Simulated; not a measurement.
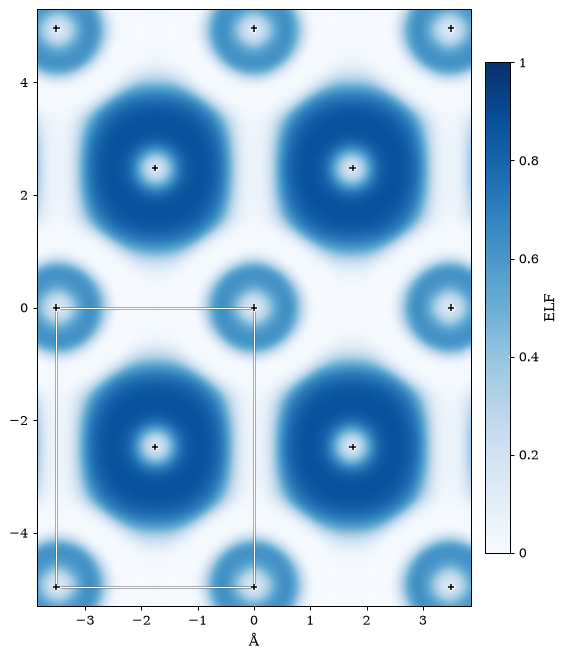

The ELF on a plane through atoms (crosses mark nuclei in the plane).

Computed with DFT PBE, scalar-relativistic, plane waves, PAW.

Candidates:
A. AlNi3, a = 3.57 Å, b = 3.57 Å, c = 3.57 Å, α = 90.00°, β = 90.00°, γ = 90.00°. Space group Pm-3m; a cell that goes back to a database of computed crystals (as listed there, or changed since), not necessarily the ambient phase; spin-polarised.
B. Rb, a = 5.85 Å, b = 5.85 Å, c = 5.85 Å, α = 90.00°, β = 90.00°, γ = 90.00°. Space group Im-3m; changed on purpose from its base cell (volume × 1.10); computed without spin polarisation.
C. NaCl, a = 3.51 Å, b = 3.51 Å, c = 3.51 Å, α = 90.00°, β = 90.00°, γ = 90.00°. Space group Pm-3m; a cell that goes back to a database of computed crystals (as listed there, or changed since), not necessarily the ambient phase.

> Which candidate gave the map?

Candidate C: NaCl on the (11̄0) plane of the conventional cell, which holds Na and Cl. Na–Cl (3.04 Å): the ELF peaks at about 0.85 in the valence shell of Cl, 0.8 Å from its nucleus, and is about 0.35 at the midpoint; a largely ionic contact.

Wall time of the runs: PBE single point (2 runs), 0.37 to 1.9 s each on 1 to 2 threads; PBE cell relaxation (4 atoms), 1.7 min on one thread. They ran on various AMD EPYC, Arm Neoverse and Intel Xeon processors. This isn't a like-for-like benchmark. The hosts were shared with other jobs. The program was a development build.
